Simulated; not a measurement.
# What a change does: single-point calculation on HfO2

System: HfO2 (6 atoms in the cell).
Method of run 1: DFT PBE, scalar-relativistic, plane waves, PAW, no spin polarisation.

The structure derives from a Materials Project entry. Text and figures count atoms from 1; the logs count them from 0 in places.

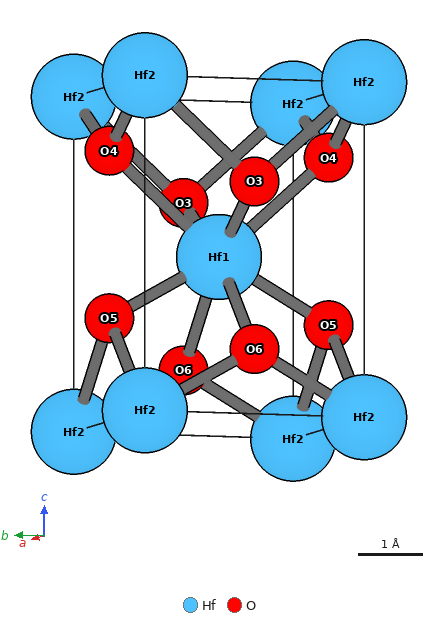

Fig. 1: The input geometry (ball-and-stick view of the cell of the calculation, seen at an oblique angle; atoms are numbered from 1 in the order of the input).

### Input, run 1
```yaml
crystal:
  lattice:
    - [3.604304784, 0.0, 0.0]
    - [0.0, 3.604304784, 0.0]
    - [0.0, 0.0, 5.2639672632]
  atoms:
    - { symbol: Hf, position: [0.5, 0.5, 0.5] }
    - { symbol: Hf, position: [0.0, 0.0, 0.0] }
    - { symbol: O, position: [0.0, 0.5, 0.6932520948] }
    - { symbol: O, position: [0.5, 0.0, 0.8067479052] }
    - { symbol: O, position: [0.5, 0.0, 0.3067479052] }
    - { symbol: O, position: [0.0, 0.5, 0.1932520948] }
basis:
  ecutwfc: 420
kpoints:
  mp_grid: { grid: [6, 6, 4] }
hamiltonian:
  xc: pbe
scf:
  occupations: { method: gaussian, width: 0.05 }
output:
  forces: true
  stress: true
  eigenvalues: true
```

Launched with:
```bash
dft run input.yaml --threads 1 --pin off --max-ram 2560MiB --backend cpu --events-out ev --progress --plain --runs-dir out
```

Hardware: 1 thread of Arm Neoverse V2, 24 GiB of memory available, shared host.

### Output, shortened to warnings, some set-up lines, iterations and results (run 1)
```
Basis set: ecut = 420 eV, 1321 PW (Γ), exchange–correlation on 50×50×72 points (8 copies of the dense FFT grid, shifted against one another)
Symmetry: 16 space group operations
k-points: 30 of 144
Initial density: superposition of atomic densities (neutral atoms: chi_scale 0, normalization atom), corrected by the library's trained network
[...]
SCF iter   1: F=—  HF=-33723.038427 eV  |F-HF|=—  |Δ(HF+E_count)|=         —  Δρ=3.04e-3  dr2=1.61e-3  ethr=1.77e-3  ⟨swp⟩=5.7  Hψ=4414  notcnv=0
SCF iter   2: F=—  HF=-33723.039520 eV  |F-HF|=—  |Δ(HF+E_count)|=   1.09e-3  Δρ=1.62e-3  dr2=5.60e-4  ethr=2.12e-6  ⟨swp⟩=2.5  Hψ=2684  notcnv=0
SCF iter   3: F=—  HF=-33723.039965 eV  |F-HF|=—  |Δ(HF+E_count)|=   4.45e-4  Δρ=4.14e-4  dr2=9.05e-5  ethr=7.37e-7  ⟨swp⟩=2.0  Hψ=2198  notcnv=0
SCF iter   4: F=—  HF=-33723.039820 eV  |F-HF|=—  |Δ(HF+E_count)|=   1.45e-4  Δρ=1.41e-4  dr2=1.17e-5  ethr=1.19e-7  ⟨swp⟩=2.1  Hψ=2217  notcnv=0
SCF iter   5: F=—  HF=-33723.039828 eV  |F-HF|=—  |Δ(HF+E_count)|=   7.72e-6  Δρ=6.06e-5  dr2=3.01e-6  ethr=1.54e-8  ⟨swp⟩=2.1  Hψ=2085  notcnv=0
SCF iter   6: F=—  HF=-33723.039830 eV  |F-HF|=—  |Δ(HF+E_count)|=   2.51e-6  Δρ=2.50e-5  dr2=5.12e-7  ethr=3.96e-9  ⟨swp⟩=2.5  Hψ=2284  notcnv=0
SCF iter   7: F=-33723.039831 eV  HF=-33723.039831 eV  |F-HF|=8.25e-8  |Δ(HF+E_count)|=   3.13e-7  Δρ=1.40e-5  dr2=9.23e-8  ethr=1.32e-10  ⟨swp⟩=5.9  Hψ=6160  notcnv=0
SCF 1 converged in 7 iterations: F = -33723.039831 eV  dr2 = 9.23e-8
SCF converged after 7 iterations
Free energy (F): -33723.039831 eV
Harris-Foulkes:  -33723.039831 eV  (|F-HF|=8.25e-8)
Internal energy: -33723.039831 eV  (E = F + TS)
E sigma→0 (E₀):  -33723.039831 eV
Fermi energy:    16.692401 eV
--- Per-component energies (eV) ---
  E_band       = 29.806951
  E_kinetic    = 1541.952722
  E_local      = -11845.005693  (includes V_loc(G=0)·N_el)
  E_nonlocal   = -2294.347702
  E_hartree    = 5413.575410
  E_xc         = -895.060695
  E_vxc        = -908.937466  (∫ρ·V_xc dr)
  E_paw        = -14485.887702  (= ΣΔE_a)
  E_vpaw       = 2709.005386  (= ΣTr[D̂ρ^β])
  E_aug_tail   = 0.010032  (compensation charges beyond the density's cutoff)
  E_ewald      = -11158.276204
  E_smearing   = -0.000000  (= −TS)
  E_closure    = -0.000000  (closes the sum)
  Σ components = -33723.039831   (vs F -33723.039831, Δ=0.00e0)
--- Forces (eV/Å), atoms counted from 1 ---
  atom   1  Hf     0.00000000     0.00000000     0.00000000
  atom   2  Hf     0.00000000     0.00000000     0.00000000
  atom   3  O      0.00000000     0.00000000     0.00006334
  atom   4  O      0.00000000     0.00000000    -0.00006334
  atom   5  O      0.00000000     0.00000000    -0.00006334
  atom   6  O      0.00000000     0.00000000     0.00006334
  max |Σ_I F_I| component: 4.16e-17 eV/Å
--- Stress (GPa, compression-positive) ---
        0.022862       0.000000       0.000000
        0.000000       0.022862       0.000000
        0.000000       0.000000       0.025220
  P = ⅓ Tr σ = 0.0236 GPa (0.236 kbar)
```

For run 2 the input was changed thus:
```diff
-  mp_grid: { grid: [6, 6, 4] }
+  mp_grid: { grid: [8, 7, 7] }
+  max_iter: 80
```

Predict how the results change.

The free energy of run 2 is 0.04 meV per atom lower, which comes mainly from the change of mesh; a solver setting shouldn't move a converged energy. The number of SCF iterations is the same. The irreducible k-points go from 30 to 80. On the same kind of shared host run 2 took about 2.5 times as long.

### Output, shortened to warnings, some set-up lines, iterations and results (run 2)
```
Warning: crystal.symmetry: narrowed to the stabiliser of the k-point mesh — unitary ops 16 → 8; excluded 8 operations that carry a point of the 8×7×7 mesh (shift [0, 0, 0]) off the mesh (the run samples exactly the mesh kpoints.mp_grid names, as under crystal.symmetry.detect: false, and its converged state has the mesh's symmetry, not the crystal's; ε∞, the Born charges and the force constants of …
Basis set: ecut = 420 eV, 1321 PW (Γ), exchange–correlation on 50×50×72 points (8 copies of the dense FFT grid, shifted against one another)
Symmetry: 8 space group operations
k-points: 80 of 392
Initial density: superposition of atomic densities (neutral atoms: chi_scale 0, normalization atom), corrected by the library's trained network
[...]
SCF iter   1: F=—  HF=-33723.038627 eV  |F-HF|=—  |Δ(HF+E_count)|=         —  Δρ=3.04e-3  dr2=1.61e-3  ethr=1.77e-3  ⟨swp⟩=5.8  Hψ=11767  notcnv=0
SCF iter   2: F=—  HF=-33723.039748 eV  |F-HF|=—  |Δ(HF+E_count)|=   1.12e-3  Δρ=1.62e-3  dr2=5.61e-4  ethr=2.12e-6  ⟨swp⟩=2.5  Hψ=7185  notcnv=0
SCF iter   3: F=—  HF=-33723.040195 eV  |F-HF|=—  |Δ(HF+E_count)|=   4.48e-4  Δρ=4.33e-4  dr2=9.86e-5  ethr=7.39e-7  ⟨swp⟩=2.0  Hψ=5860  notcnv=0
SCF iter   4: F=—  HF=-33723.040045 eV  |F-HF|=—  |Δ(HF+E_count)|=   1.50e-4  Δρ=1.42e-4  dr2=1.19e-5  ethr=1.30e-7  ⟨swp⟩=2.0  Hψ=5818  notcnv=0
SCF iter   5: F=—  HF=-33723.040053 eV  |F-HF|=—  |Δ(HF+E_count)|=   8.05e-6  Δρ=6.19e-5  dr2=3.05e-6  ethr=1.56e-8  ⟨swp⟩=2.1  Hψ=5405  notcnv=0
SCF iter   6: F=—  HF=-33723.040056 eV  |F-HF|=—  |Δ(HF+E_count)|=   2.41e-6  Δρ=2.51e-5  dr2=5.23e-7  ethr=4.02e-9  ⟨swp⟩=2.5  Hψ=6102  notcnv=0
SCF iter   7: F=-33723.040056 eV  HF=-33723.040056 eV  |F-HF|=8.50e-8  |Δ(HF+E_count)|=   3.44e-7  Δρ=1.44e-5  dr2=9.73e-8  ethr=1.32e-10  ⟨swp⟩=6.1  Hψ=16434  notcnv=0
SCF 1 converged in 7 iterations: F = -33723.040056 eV  dr2 = 9.73e-8
SCF converged after 7 iterations
Free energy (F): -33723.040056 eV
Harris-Foulkes:  -33723.040056 eV  (|F-HF|=8.50e-8)
Internal energy: -33723.040056 eV  (E = F + TS)
E sigma→0 (E₀):  -33723.040056 eV
Fermi energy:    16.690954 eV
--- Per-component energies (eV) ---
  E_band       = 29.805284
  E_kinetic    = 1541.948946
  E_local      = -11845.005722  (includes V_loc(G=0)·N_el)
  E_nonlocal   = -2294.343437
  E_hartree    = 5413.575986
  E_xc         = -895.059891
  E_vxc        = -908.936428  (∫ρ·V_xc dr)
  E_paw        = -14485.889768  (= ΣΔE_a)
  E_vpaw       = 2709.001681  (= ΣTr[D̂ρ^β])
  E_aug_tail   = 0.010032  (compensation charges beyond the density's cutoff)
  E_ewald      = -11158.276204
  E_smearing   = -0.000000  (= −TS)
  E_closure    = -0.000000  (closes the sum)
  Σ components = -33723.040056   (vs F -33723.040056, Δ=0.00e0)
--- Forces (eV/Å), atoms counted from 1 ---
  atom   1  Hf     0.00000000     0.00000000    -0.00002989
  atom   2  Hf     0.00000000     0.00000000     0.00002989
  atom   3  O      0.00000000     0.00000000     0.00022419
  atom   4  O      0.00000000     0.00000000    -0.00022419
  atom   5  O      0.00000000     0.00000000    -0.00022445
  atom   6  O      0.00000000     0.00000000     0.00022445
  max |Σ_I F_I| component: 5.42e-20 eV/Å
--- Stress (GPa, compression-positive) ---
        0.025755       0.000000       0.000000
        0.000000       0.025179       0.000000
        0.000000       0.000000       0.025491
  P = ⅓ Tr σ = 0.0255 GPa (0.255 kbar)
```

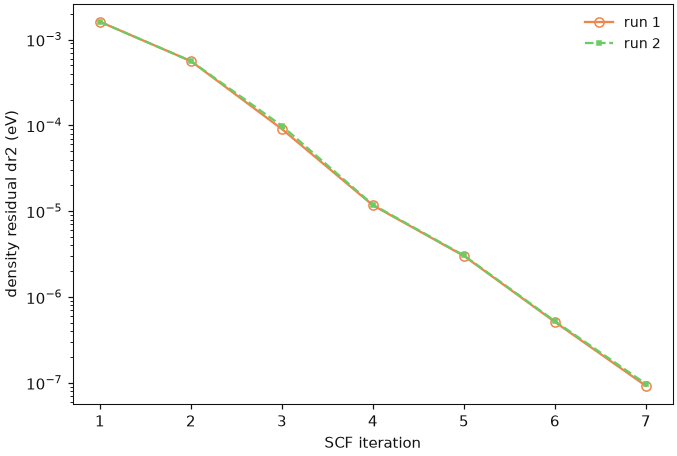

Fig. 2: Convergence of the two runs: density residual dr2 against the SCF iteration. Run 1 takes 7 iterations in all, and run 2 takes 7.

### The two runs side by side

| quantity | run 1 | run 2 |
| --- | --- | --- |
| outcome | converged | converged |
| free energy per atom (eV) | −5620.5066 | −5620.5067 |
| gap on the mesh (eV) | 4.67 | 4.67 |
| pressure (GPa) | 0.02 | 0.03 |
| largest force (eV/Å) | 0.000 | 0.000 |
| SCF iterations | 7 | 7 |
| irreducible k-points | 30 | 80 |
| plane waves at Γ | 1321 | 1321 |
| wall time (shared host) | 4.3 s | 11 s |

For run 1: Spin–orbit coupling is left out, which matters for Hf. For run 2: A setting was made wrong on purpose: a mesh that breaks the symmetry (`kpoints.mp_grid.grid`). It hardly changed the energy here: the run converged to that of the sound run within 1 meV per atom. Warnings: the k-point mesh lowers the symmetry that the run can use.
